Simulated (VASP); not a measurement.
System: wurtzite MgS, space group P6_3mc, 4 atoms in the cell; a = 4.035 Å, c = 6.432 Å (hexagonal axes). Starting point: PBE, VASP PAW PBE potentials, release 64 (S_GW, Mg_GW), no spin polarisation, no spin-orbit coupling, 4×4×2 k mesh, 450 eV cutoff, Gaussian smearing of 0.01 eV (VASP 6.6.1). Many-body step: G0W0 with cutoff of the response function 120 eV, frequency points 48, empty bands 401 and GW iterations 1.

In PBE the smallest gap over these k points is 3.43 eV, with direct gaps of 3.43 eV at Γ, 5.19 eV at M and 5.28 eV at A.

> What does G0W0 give?

Over the k points that were corrected, the smallest gap goes from 3.43 eV in PBE (direct at Γ) to 5.06 eV in G0W0 (direct at Γ), a change of +1.63 eV (+48 %). Counted from the valence top, the lowest empty level moves by +1.63 eV at Γ, +1.68 eV at M and +1.74 eV at A; over the 8 points that were corrected the shifts run from +1.57 to +1.74 eV: a spread of 0.17 eV on a mean of 1.66 eV, so one scissor shift describes this level well. The top filled level also moves against the valence top, by −0.08 eV at L. Down to 1.9 eV under the top, the filled levels drop by about 0.09 eV more for each eV of depth, so the valence band is stretched by about 9 %.

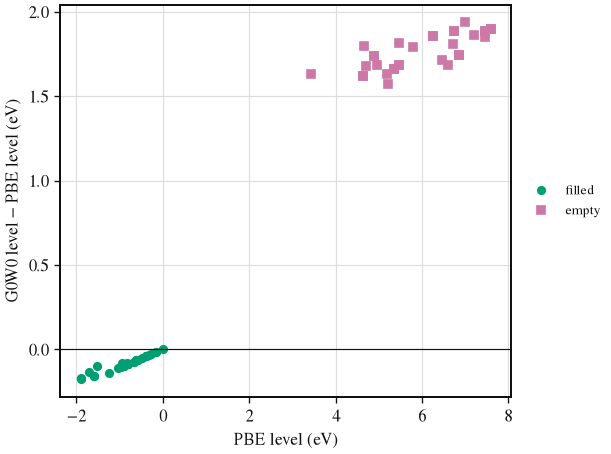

Change of each level from PBE to G0W0 against its PBE energy, both sets counted from their own valence top.

```
k point  PBE direct gap (eV)  G0W0 direct gap (eV)
      Γ                 3.43                  5.06
      M                 5.19                  6.92
      A                 5.28                  7.06
```

The k mesh is coarse (spacing up to 0.49 Å⁻¹), so the values aren't converged. Bands, screening cutoff and mesh are small and nothing is extrapolated, so the quasiparticle values aren't converged. The usual form of MgS is rocksalt.

Timing: the VASP run behind this (4 atoms in its input) took 6.2 min on one MPI rank of Intel Xeon 6975P-C (Granite Rapids). Launch command: `mpirun -np 1 vasp_std > vasp.out`. The host was shared with other jobs, which can slow a run.
